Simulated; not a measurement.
```cif
data_structure
_symmetry_space_group_name_H-M 'P 1'
_symmetry_Int_Tables_number 1
_cell_length_a 4.0418
_cell_length_b 4.0418
_cell_length_c 4.0418
_cell_angle_alpha 90.000
_cell_angle_beta 90.000
_cell_angle_gamma 90.000
_cell_volume 66.03
loop_
_atom_site_label
_atom_site_type_symbol
_atom_site_fract_x
_atom_site_fract_y
_atom_site_fract_z
_atom_site_occupancy
Al1 Al 0.00000 0.00000 0.00000 1
Al2 Al 0.50000 0.50000 0.00000 1
Al3 Al 0.50000 0.00000 0.50000 1
Al4 Al 0.00000 0.50000 0.50000 1
```

Space group Fm-3m; computed without spin polarisation.

All numbers below come from DFT PBE, scalar-relativistic, plane waves, PAW.

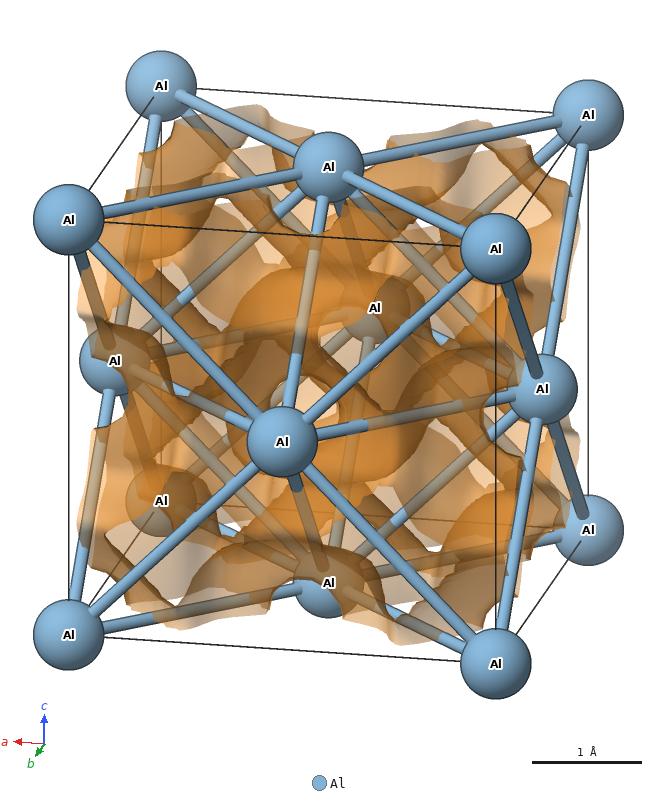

Al. Isosurface of the ELF at 0.55 (orange), seen at an oblique angle. Only the valence region is drawn (cores and ρ < 0.01 e/Å³ removed). Sticks mark near contacts.

**Identify the bonds, lone pairs and shells in this picture.**

At this value the surface marks out one network that runs through the whole crystal, counted in one cell of 4 atoms. Any copies at cell faces, edges or corners count once. There are no localised bonds or lone pairs at this value.

Values along some short contacts:
Al–Al (2.86 Å): the ELF peaks at about 0.65 between the atoms.

**Does the calculation make it a metal, or give it a gap?**

It is gapless in this calculation (a metal or semimetal).

Timing: a run of the PBE cell relaxation behind this took 5.5 s of wall time on 2 threads of Intel Xeon Platinum 8259CL (Skylake/Cascade Lake), with a peak memory of 0.35 GiB. Launch command: `dft run input.yaml --threads 2 --pin off --max-ram 5120MiB --backend cpu --events-out ev --progress --plain --runs-dir out`. The host was shared, so the time is rough. The program was a development build.
